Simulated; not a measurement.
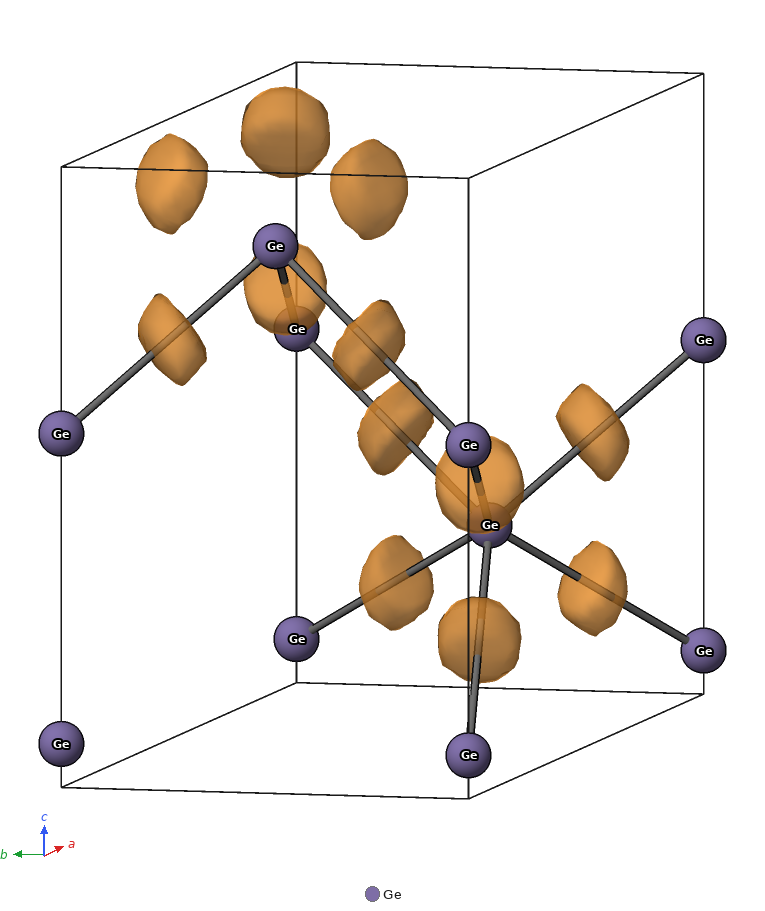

*Ge. Isosurface of the ELF at 0.55 (orange), seen at an oblique angle. Only the valence region is drawn (cores and ρ < 0.01 e/Å³ removed). Sticks mark near contacts.*

Space group P6₃mc; a cell that goes back to a database of computed crystals (as listed there, or changed since), not necessarily the ambient phase.

Theory: DFT r2SCAN, scalar-relativistic, plane waves, PAW.

Core electrons are frozen (PAW), and the valence fields are smoothed inside the atomic spheres.

Q: Identify the bonds, lone pairs and shells in this picture.

A: The ELF exceeds this value in twelve regions between bonded Ge–Ge atoms, counted in one cell of 4 atoms. Regions shared between cells count once. Along the contacts the grid gives the following. Ge–Ge (2.70 Å): the ELF peaks at about 0.60 between the atoms.

Q: Does the calculation give a band gap?

A: It is gapless in this calculation (a metal or semimetal).

A run of the r2SCAN cell relaxation behind this (4 atoms in its input) took 2.7 min of wall time on 2 threads of AMD EPYC 9R45 (Zen 5), with a peak memory of 0.94 GiB. The host was shared, and the program was a development build.
